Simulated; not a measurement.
System: a (001) slab cut from Hf₃N₂ (R-3m), of composition HfN (not the bulk's), ended by N planes, 8 atoms in the cell.

```cif
data_structure
_symmetry_space_group_name_H-M 'P 1'
_symmetry_Int_Tables_number 1
_cell_length_a 3.2261
_cell_length_b 3.2261
_cell_length_c 25.3740
_cell_angle_alpha 90.000
_cell_angle_beta 90.000
_cell_angle_gamma 120.000
_cell_volume 228.70
loop_
_atom_site_label
_atom_site_type_symbol
_atom_site_fract_x
_atom_site_fract_y
_atom_site_fract_z
_atom_site_occupancy
N1 N 0.33333 0.66667 0.30625 1
Hf1 Hf 0.66667 0.33333 0.33695 1
N2 N 0.00000 0.00000 0.40321 1
Hf2 Hf 0.33333 0.66667 0.44739 1
Hf3 Hf 0.66667 0.33333 0.55261 1
N3 N 0.00000 0.00000 0.59679 1
Hf4 Hf 0.33333 0.66667 0.66305 1
N4 N 0.66667 0.33333 0.69375 1
```

Level of theory: DFT PBE, scalar-relativistic, plane waves, PAW, no spin polarisation, 12×12×1 k mesh, 420 eV cutoff.

What does the calculation give for the electronic structure? The path is M–Γ–K–M.

A metal: 2 bands cross the Fermi level along this path. Bands cross the Fermi level on every line of the path. At Γ the nearest levels lie 2.00 eV below and 1.36 eV above the Fermi level.

Spin-orbit coupling is left out, which matters for Hf.

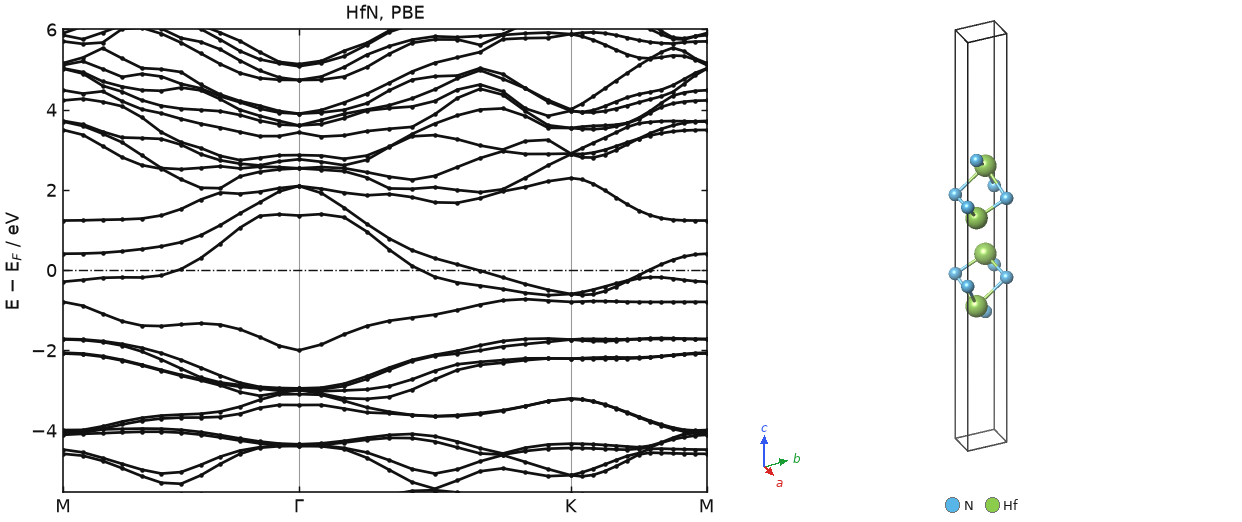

Band structure, beside the structure. Energies are counted from the Fermi level.

Cost: a run of the PBE single point behind this (8 atoms in its input) needed 72 s on 2 threads of Arm Neoverse V2, with a peak memory of 0.84 GiB. The command was `dft run input.yaml --threads 2 --pin off --max-ram 5632MiB --backend cpu --events-out ev --progress --plain --runs-dir out`. The host was shared, so the time is rough. The program was a development build.
